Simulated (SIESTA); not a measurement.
# A series of single points on GeSe

System: GeSe (Pnma, 8 atoms in the cell).
Method: Kohn-Sham DFT of a periodic cell, LDA, PseudoDojo 0.4 standard, converted to PSML, no spin polarisation (SIESTA 5.4.2).

The 7 runs differ only in the geometry, by an even scaling of the cell at fixed fractional positions. The structure derives from an entry of the Crystallography Open Database.

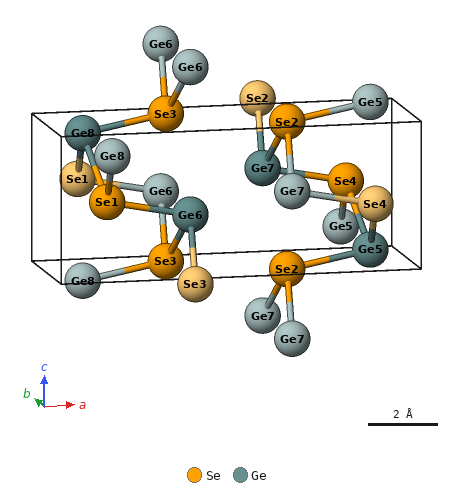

Figure 1. The structure of run 4 (ball-and-stick view of the cell of the calculation, seen slightly off an axis; neighbours outside the cell are drawn fainter; atoms are numbered from 1 in the order of the input). An atom can appear more than once, as a periodic image.

### Input of run 4
```
SystemName                      GeSe
SystemLabel                     GeSe
NumberOfSpecies                 2
NumberOfAtoms                   8
%block ChemicalSpeciesLabel
  1  34 Se
  2  32 Ge
%endblock ChemicalSpeciesLabel

LatticeConstant                 1.0 Ang
%block LatticeVectors
    10.7900000000     0.0000000000     0.0000000000
     0.0000000000     3.8200000000     0.0000000000
     0.0000000000     0.0000000000     4.3800000000
%endblock LatticeVectors
AtomicCoordinatesFormat         Fractional
%block AtomicCoordinatesAndAtomicSpecies
     0.1480000000     0.2500000000     0.5030000000  1  Se
     0.6480000000     0.2500000000     0.9970000000  1  Se
     0.3520000000     0.7500000000     0.0030000000  1  Se
     0.8520000000     0.7500000000     0.4970000000  1  Se
     0.8790000000     0.2500000000     0.1060000000  2  Ge
     0.3790000000     0.2500000000     0.3940000000  2  Ge
     0.6210000000     0.7500000000     0.6060000000  2  Ge
     0.1210000000     0.7500000000     0.8940000000  2  Ge
%endblock AtomicCoordinatesAndAtomicSpecies

%block kgrid.MonkhorstPack
    2   0   0  0.0
    0   5   0  0.0
    0   0   4  0.0
%endblock kgrid.MonkhorstPack
XC.Functional                   LDA
XC.Authors                      PW92
PAO.BasisSize                   DZP
PAO.EnergyShift                 0.003 Ry
Mesh.Cutoff                     800 Ry
OccupationFunction              FD
ElectronicTemperature           0.05 eV
MaxSCFIterations                120
SCF.MustConverge                false
SCF.Mixer.Method                Pulay
SCF.Mixer.Weight                0.25
SCF.Mixer.History               8
SCF.DM.Tolerance                5.0e-05
SCF.H.Tolerance                 1.0e-03 eV
WriteForces                     true
Charge.Mulliken                 end
%block PAO.Basis
  Se 4
  n=4 0 2
    5.129 0.000
  n=4 1 2
    6.695 0.000
  n=3 2 2
    2.657 0.000
  n=4 2 1
    6.695
  Ge 4
  n=4 0 2
    5.960 0.000
  n=4 1 2
    8.098 0.000
  n=3 2 2
    3.189 0.000
  n=4 2 1
    8.098
%endblock PAO.Basis
```

Command:
```bash
siesta GeSe.fdf > GeSe.out 2>&1
```

Run 5 differs from it as follows:
```diff
-    10.7900000000     0.0000000000     0.0000000000
-     0.0000000000     3.8200000000     0.0000000000
-     0.0000000000     0.0000000000     4.3800000000
+    10.8614590362     0.0000000000     0.0000000000
+     0.0000000000     3.8452987505     0.0000000000
+     0.0000000000     0.0000000000     4.4090074679
```

### Results, with one run withheld

| run | volume per atom (Å³) | free energy per atom, from the lowest run given (meV) | pressure (GPa) | gap on the mesh (eV) |
| --- | --- | --- | --- | --- |
| 1 | 21.213 | 22.49 | 5.02 | 0.58 |
| 2 | 21.664 | 10.72 | 3.37 | 0.63 |
| 3 | 22.115 | 3.36 | 1.89 | 0.66 |
| 4 | 22.567 | 0.00 | 0.53 | 0.70 |
| 5 | 23.018 | ? | ? | ? |
| 6 | 23.469 | 3.76 | −1.80 | 0.77 |
| 7 | 23.921 | 10.25 | −2.79 | 0.80 |

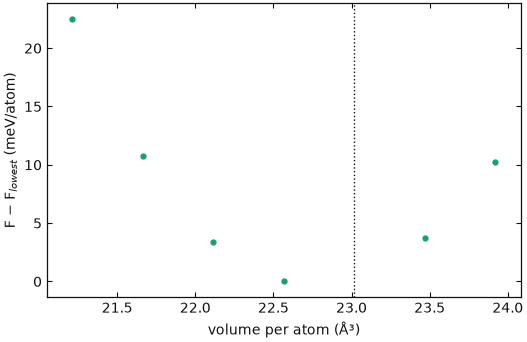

Figure 2. Free energy per atom of the runs given; the dotted line marks run 5.

What should run 5 give?

A cubic polynomial in V^(−2/3) (the Birch–Murnaghan form), fitted to the 6 runs given, misses them by under 0.01 meV per atom. With x = V^(−2/3) − 0.12563 Å⁻², it reads F = 0.46558 + 1414.2 x + 6.3872e+05 x² + 1.3909e+05 x³ (meV per atom). At run 5 it gives 0.25 meV per atom, and the run itself gives 0.23. The slope of the fit gives a pressure −dF/dV of −0.69 GPa there, and the run prints −0.67 GPa. The fit has its minimum at 22.758 Å³ per atom, where V d²F/dV² gives 61.9 GPa. Cell shape and fractional positions are held, so this is the stiffness under even scaling; the relaxed bulk modulus wasn't computed and can be far lower in a crystal of layers, chains or molecules like this one. The gap on the mesh goes, without turning, from 0.58 eV in run 1 to 0.80 eV in run 7; run 5 has 0.73 eV. These are gaps of this functional on this mesh, which can miss the band edges; they aren't the measured gap.

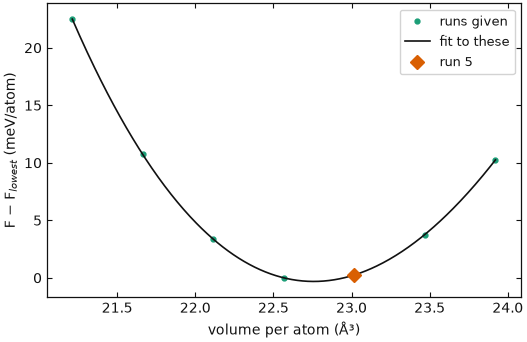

Figure 3. The fit and the withheld run.

### Some lines of the output (run 5)
```
[...]
outcell: Cell volume (Ang**3)        :    184.1446
stepf: Fermi-Dirac step function
siesta: Etot    =    -22900.202176
siesta: FreeEng =    -22900.202180
        iscf     Eharris(eV)        E_KS(eV)     FreeEng(eV)     dDmax    Ef(eV) dHmax(eV)
siesta: E_KS(eV) =           -22900.7307
siesta: E_KS - E_eggbox =    -22900.7307
siesta: Etot    =    -22900.730743
siesta: FreeEng =    -22900.730775
siesta:         Fermi =      -4.649506
siesta: Cell volume =        184.144643 Ang**3
    Orbital volume contribution        =           7.496687 eV
```

Notes: Points of doubt noted for this run: mulliken charges of long orbitals. With a small basis of atomic orbitals these values can differ much from converged plane-wave results.

Cost: 7 timed runs behind this (LDA single point; inputs of 8 atoms) took 3 to 3.3 min of wall time each (median 3.1 min), on one thread of Arm Neoverse V1. The hosts were shared with other jobs.
